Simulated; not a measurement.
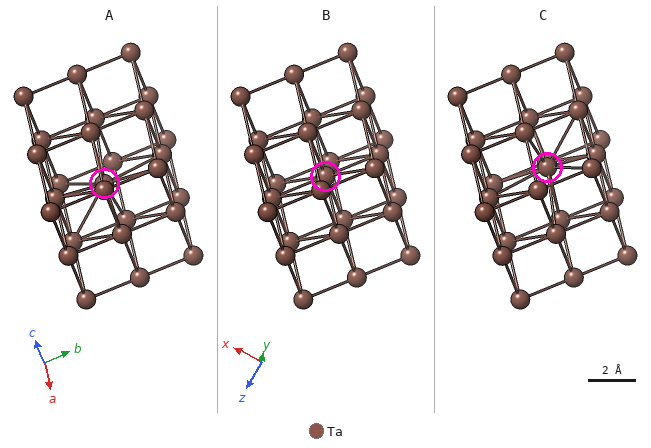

A scan of crystalline Ta (Im-3m): a Ta atom (one in each cell of 8 atoms) is moved along Cartesian [0 0 1], all else fixed. Style: ball-and-stick. Shown: the cell of the calculation, from a free direction. The ringed atoms are those of the scanned coordinate.

Method: DFT PBEsol, scalar-relativistic, plane waves, PAW. Settings: plane-wave cutoff 420 eV; k-point mesh 10 × 10 × 10; occupations gaussian; smearing width 0.15 eV; no spin polarisation. Energies (free energies at the smearing named) are counted from the cell as listed in its source, which wasn't relaxed.

> Order these geometries by energy, lowest first.

Lowest first: B (the displacement 0.00 Å, 0 meV/cell), A (the displacement 0.3938 Å, 757 meV/cell), C (the displacement −0.45 Å, 981 meV/cell). Over the whole scan: of the computed points the lowest is at the displacement 0.00 Å, 0 meV/cell. At the ends of the scan the energy is 981 meV/cell (−0.45 Å) and 981 meV/cell (0.45 Å). The curvature at zero is about 9.9 eV/Å². The well is symmetric. At the highest point the shortest interatomic distance is 2.63 Å, against 2.86 Å in the reference. The distortion takes the space group from Im-3m to I4mm.

Timing: 9 of the runs behind this (PBEsol single point; inputs of 8 atoms) took 21 to 30 s of wall time each (median 22 s), on 2 threads of Intel Xeon Platinum 8488C (Sapphire Rapids) or Intel Xeon at 2.7 GHz. The hosts were shared, so the times are rough. The program was a development build.
